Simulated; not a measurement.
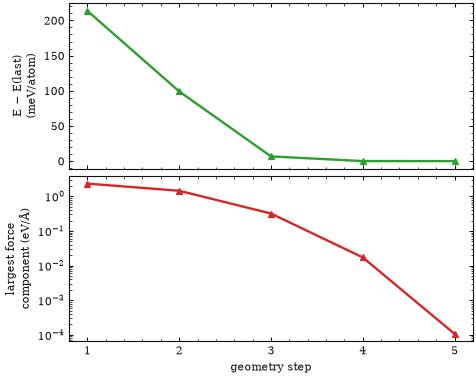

History of a geometry optimisation. Only the atoms move.

```
crystal:
  lattice:
    - [-2.8113625631, 2.8113625631, 2.8113625631]
    - [2.8113625631, -2.8113625631, 2.8113625631]
    - [2.8113625631, 2.8113625631, -2.8113625631]
  atoms:
    - { symbol: Si, position: [0.0, 0.0, 0.0] }
    - { symbol: F, position: [0.3268280674, 0.3268280674, 0.3268280674] }
    - { symbol: F, position: [0.6731719326, 0.0, 0.0] }
    - { symbol: F, position: [0.0, 0.0, 0.6731719326] }
    - { symbol: F, position: [0.0, 0.6731719326, 0.0] }
basis:
  ecutwfc: 420
kpoints:
  mp_grid: { grid: [6, 6, 6] }
hamiltonian:
  xc: pbe
  dispersion: d3bj
scf:
  occupations: { method: gaussian, width: 0.02 }
  max_iter: 100
output:
  forces: true
  eigenvalues: true
  stress: true
relax:
  adjacent_minimum: "off"
  f_tol: 0.01
  max_steps: 30
total_charge: 4
```

Launched with:
```bash
dft run input.yaml --threads 1 --pin off --max-ram 2560MiB --backend cpu --events-out ev --progress --plain --runs-dir out
```

**How did the optimisation end?**

The optimisation met its thresholds at geometry 5, counting the start as the first. The energy fell by about 210 meV/atom from the first step to the last. The largest force component goes from about 2.3 eV/Å at the start to 1.1 × 10⁻⁴ eV/Å at the end.

**Is anything amiss with this input?**

Yes: a charge that the system can't hold (total_charge set to 4).

Timing: the run behind this (5 atoms in its input) took 19 s (wall time) on one thread of Arm Neoverse V1. The host was shared, and the program was a development build.
